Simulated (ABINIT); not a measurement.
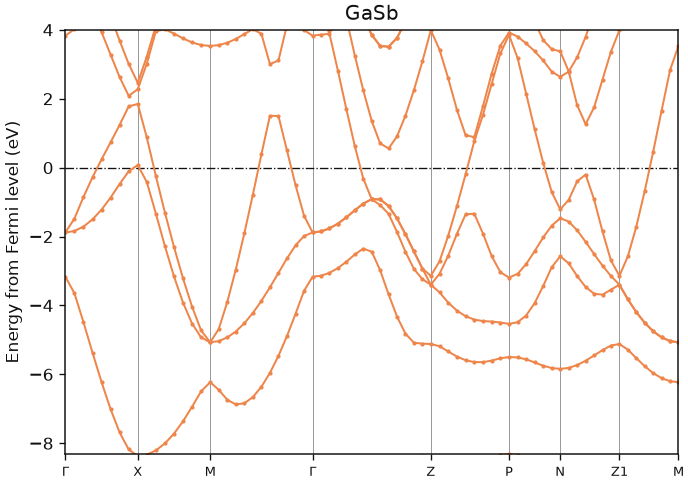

Band structure. Energies are counted from the Fermi level. The path runs straight from each named point to the next.

> Which Bravais lattice do the labels of the path belong to?

A body-centred tetragonal lattice: the path Γ–X–M–Γ–Z–P–N–Z1–M runs through the special points of its Brillouin zone.

System: GaSb, space group I-4m2, 2 atoms in the primitive cell.

```cif
data_structure
_symmetry_space_group_name_H-M 'I-4m2'
_symmetry_Int_Tables_number 119
_cell_length_a 5.5069
_cell_length_b 5.5069
_cell_length_c 3.1814
_cell_angle_alpha 90.000
_cell_angle_beta 90.000
_cell_angle_gamma 90.000
_cell_volume 96.48
loop_
_atom_site_label
_atom_site_type_symbol
_atom_site_symmetry_multiplicity
_atom_site_Wyckoff_symbol
_atom_site_fract_x
_atom_site_fract_y
_atom_site_fract_z
_atom_site_occupancy
Sb1 Sb 2 a 0.00000 0.00000 0.00000 1
Ga1 Ga 2 d 0.00000 0.50000 0.75000 1
```

Level of theory: SCAN, JTH PAW PBE v2.0, no spin polarisation, no spin-orbit coupling, 10×10×10 k mesh, 544 eV cutoff, Fermi-Dirac smearing of 0.05 eV; code ABINIT 10.8.3 (patched build).

> Metal, semiconductor or insulator?

A metal: bands cross the Fermi level along this path.

The PAW data sets were made with another functional. Spin-orbit coupling is left out, which matters for Sb. The usual form of GaSb is zincblende. Bands are joined in order of energy, so crossings between the computed points show as kinks or gaps. In reduced coordinates of the cell that was run, X is (0, 0, 0.5), M is (−0.5, 0.5, 0.5), Z is (0.333, 0.333, −0.333), P is (0.25, 0.25, 0.25), N is (0, 0.5, 0) and Z1 is (−0.333, 0.667, 0.333).

Timing: the SCAN band structure behind this (2 atoms in its input) took 8.3 min of wall time on one thread of Arm Neoverse V1. Launch command: `abinit run.abi > log 2>&1`. The host was shared, so the time is rough.
